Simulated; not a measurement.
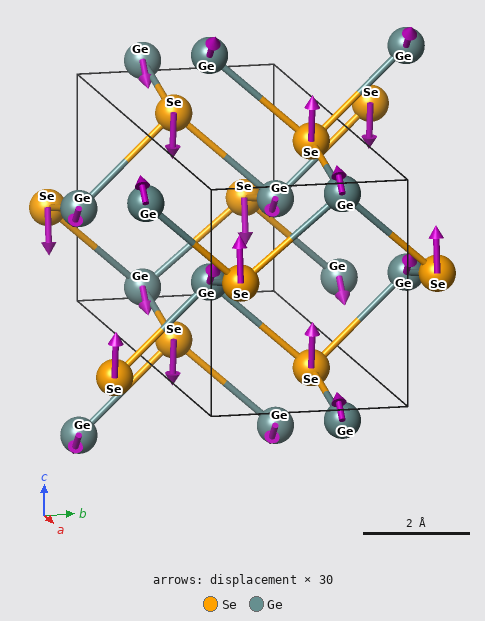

A relaxation of crystalline GeSe (set up in Pnma). The starting structure is drawn; purple arrows show the displacements, 30 times their true length.

A ball-and-stick model of the cell of the calculation, seen slightly off an axis.

The start goes back to a measured structure.

Method: DFT, PAW plane waves, r2SCAN. Set-up: plane-wave cutoff 500 eV; k-point mesh 2 × 6 × 6; occupations fermi dirac; smearing width 0.1 eV; no spin polarisation; atoms relaxed in a fixed cell; force threshold 0.03 eV/Å; at most 40 steps.

Q: Atoms of which element are displaced furthest, and by how much?

A: Selenium: up to 0.031 Å, against 0.022 Å for germanium.

Q: What did the optimiser do to the structure, and how much energy did it gain?

A: The largest moves, 0.031 Å, are those of Se atoms. By element the largest moves are Se 0.031 Å, Ge 0.022 Å. The cell doesn't change. Near-neighbour distances that change, for instance: Ge–Se 2.561 → 2.546 Å, Ge–Se 2.570 → 2.559 Å. The space group stays Pnma (No. 62). After 3 geometry steps the energy has fallen by 8.2 meV per cell of the calculation. The largest force component goes from 0.11 to 0.015 eV/Å. Cost: 2.8 min on 2 threads of Arm Neoverse V2, with other jobs on the host, peak memory 1.2 GiB.
